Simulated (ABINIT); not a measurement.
Geometry relaxation of AlN (part 4 of 4)

Continued. System: AlN (P6₃mc, 4 atoms in the cell). Method: Kohn-Sham DFT of a periodic cell, PBE, JTH PAW PBE v2.0, no spin polarisation (ABINIT 10.8.3); cutoff 544.23 eV, 8×8×4 k-mesh, fermi-dirac of 0.05 eV. The structure derives from an entry of the Crystallography Open Database.

Geometry of the input (Å; fractional positions):
```
3.1130  0.0000  0.0000
-1.5565  2.6959  0.0000
0.0000  0.0000  4.9810
Al 0.6667  0.3333  0.5000
Al 0.3333  0.6667  0.0000
N  0.6667  0.3333  0.8800
N  0.3333  0.6667  0.3800
```

**Trajectory as extended XYZ, continued**
```
4
Lattice="3.1294 0.0000 0.0000 -1.5647 2.7101 0.0000 0.0000 0.0000 5.0180" Properties=species:S:1:pos:R:3:forces:R:3 step=2 energy=-665.73977
Al    1.5647    0.9034    2.5033    0.0000   0.0000   0.0518
Al    0.0000    1.8068   -0.0057    0.0000   0.0000   0.0518
N     1.5647    0.9034    4.4216    0.0000   0.0000  -0.0518
N     0.0000    1.8068    1.9126    0.0000   0.0000  -0.0518
4
Lattice="3.1313 0.0000 0.0000 -1.5656 2.7117 0.0000 0.0000 0.0000 5.0197" Properties=species:S:1:pos:R:3:forces:R:3 step=3 energy=-665.73998
Al    1.5656    0.9039    2.5066    0.0000   0.0000  -0.0109
Al    0.0000    1.8078   -0.0033    0.0000   0.0000  -0.0109
N     1.5656    0.9039    4.4206    0.0000   0.0000   0.0109
N     0.0000    1.8078    1.9108    0.0000   0.0000   0.0109
4
Lattice="3.1306 0.0000 0.0000 -1.5653 2.7112 0.0000 0.0000 0.0000 5.0184" Properties=species:S:1:pos:R:3:forces:R:3 step=4 energy=-665.74000
Al    1.5653    0.9037    2.5055    0.0000   0.0000  -0.0008
Al    0.0000    1.8075   -0.0037    0.0000   0.0000  -0.0008
N     1.5653    0.9037    4.4199    0.0000   0.0000   0.0008
N     0.0000    1.8075    1.9107    0.0000   0.0000   0.0008
4
Lattice="3.1307 0.0000 0.0000 -1.5653 2.7113 0.0000 0.0000 0.0000 5.0178" Properties=species:S:1:pos:R:3:forces:R:3 step=5 energy=-665.74000
Al    1.5653    0.9038    2.5051    0.0000   0.0000  -0.0002
Al    0.0000    1.8075   -0.0038    0.0000   0.0000  -0.0002
N     1.5653    0.9038    4.4195    0.0000   0.0000   0.0002
N     0.0000    1.8075    1.9106    0.0000   0.0000   0.0002
4
Lattice="3.1312 0.0000 0.0000 -1.5656 2.7117 0.0000 0.0000 0.0000 5.0162" Properties=species:S:1:pos:R:3:forces:R:3 step=6 energy=-665.74001
Al    1.5656    0.9039    2.5040    0.0000   0.0000   0.0004
Al    0.0000    1.8078   -0.0040    0.0000   0.0000   0.0004
N     1.5656    0.9039    4.4183    0.0000   0.0000  -0.0004
N     0.0000    1.8078    1.9102    0.0000   0.0000  -0.0004
```

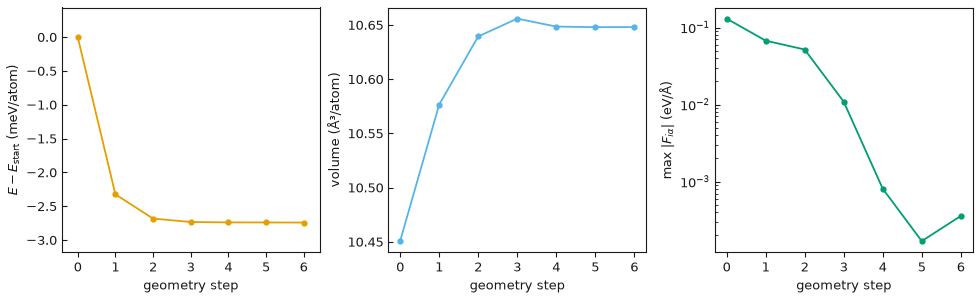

**Figure 1.** Progress of the relaxation, step by step (steps are counted from 0).

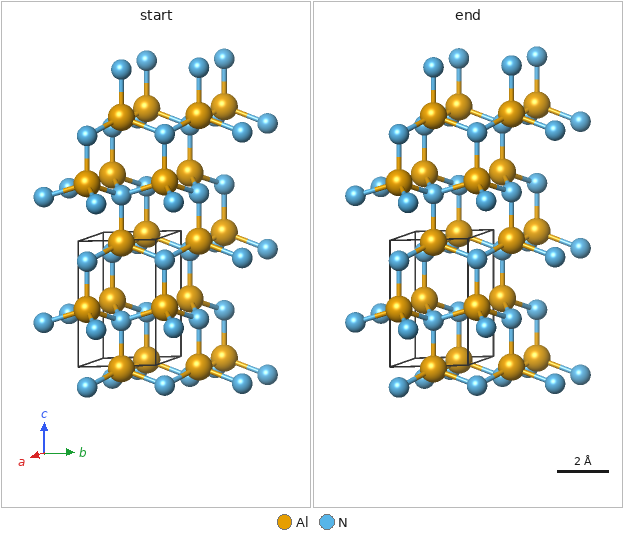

**Figure 2.** Before (left) and after (right) the relaxation, at one scale (ball-and-stick view of the cell of the calculation, repeated 2 × 2 × 2, with bonded neighbours outside it, seen slightly off an axis). The largest moves relative to the cell, 0.004 Å, are those of Al1, Al2, N3 and N4. By element the largest moves are Al 0.004 Å, N 0.004 Å. The volume changes by +1.9 %, with a = b 3.113 → 3.131 Å (+0.6 %), c 4.981 → 5.016 Å (+0.7 %). Distances before and after: Al1–N3 1.893 → 1.914 Å, Al1–N4 1.894 → 1.903 Å. The space group stays P6_3mc (No. 186). Over 6 geometry steps the energy falls by 2.7 meV per atom. Largest force component: 0.13 eV/Å at the start, 0.00036 eV/Å at the end. (Atoms are counted from 1 in the order of the input.)

The PBE cell relaxation behind this (4 atoms in its input) took 2.2 min of wall time on one thread of Arm Neoverse V1. The command was `abinit run.abi > log 2>&1`. The host was shared, so the time is rough.
